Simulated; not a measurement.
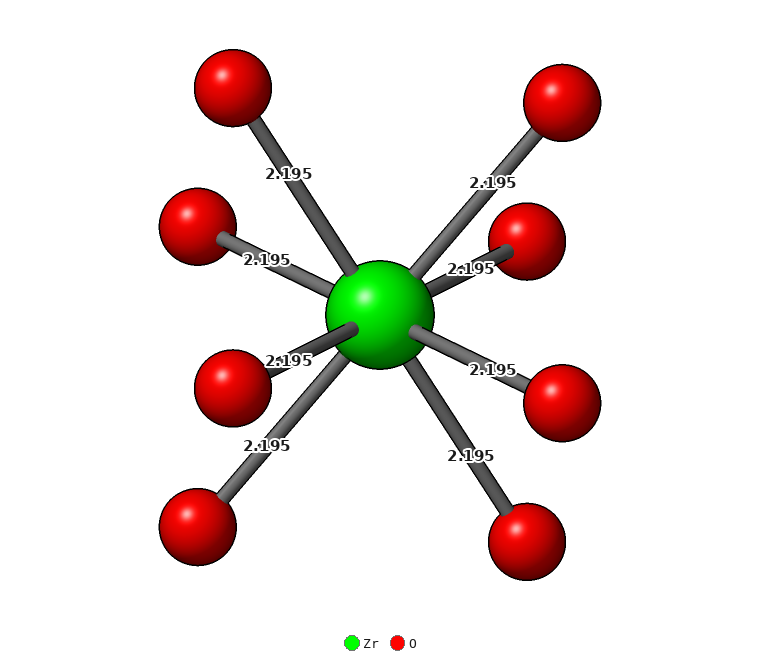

The surroundings of site Zr1 (at 0.000, 0.000, 0.000) in ZrO₂ in space group Fm-3m, with bond lengths in Å.

Origin of the cell: the end point of a relaxation with the program, DFT, HSE06, plane waves, PAW.

```yaml
crystal:
  lattice:
    - [5.06982, 0.00000, 0.00000]
    - [0.00000, 5.06982, 0.00000]
    - [0.00000, 0.00000, 5.06982]
  atoms:
    - { symbol: Zr, position: [0.00000, 0.00000, 0.00000] }
    - { symbol: O, position: [0.25000, 0.75000, 0.75000] }
    - { symbol: O, position: [0.25000, 0.25000, 0.75000] }
    - { symbol: Zr, position: [0.00000, 0.50000, 0.50000] }
    - { symbol: O, position: [0.25000, 0.25000, 0.25000] }
    - { symbol: O, position: [0.25000, 0.75000, 0.25000] }
    - { symbol: Zr, position: [0.50000, 0.00000, 0.50000] }
    - { symbol: O, position: [0.75000, 0.75000, 0.25000] }
    - { symbol: O, position: [0.75000, 0.25000, 0.25000] }
    - { symbol: Zr, position: [0.50000, 0.50000, 0.00000] }
    - { symbol: O, position: [0.75000, 0.25000, 0.75000] }
    - { symbol: O, position: [0.75000, 0.75000, 0.75000] }
```

Bond valence s = exp((R0 − d)/b), R0 fitted to published crystal structures with b = 0.37 Å; R0 in Å: Zr4+–O 1.933.

**Calculate the bond-valence sum of Zr1 from the bonds drawn.**

8 × 0.493 = 3.94 v.u., against a formal valence of 4: a close match.

**And over the whole structure?**

| site | x, y, z | formal valence | bond-valence sum | difference |
| --- | --- | --- | --- | --- |
| Zr1 | 0.000, 0.000, 0.000 | +4 | 3.99 | -0.01 |
| O1 | 0.250, 0.750, 0.750 | −2 | 1.99 | -0.01 |

These sums include all anions within 5 Å. The global instability index (root mean square of the differences over all atoms) is 0.01 v.u.: little strain.

The HSE06 relaxation behind this (3 atoms in its input) took 72 s of wall time on 2 threads of Arm Neoverse V2. Launch command: `dft run input.yaml --threads 2 --pin off --max-ram 2211MiB --backend cpu --events-out ev --progress --plain --runs-dir out`. The host was shared, so the time is rough. The program was a development build.
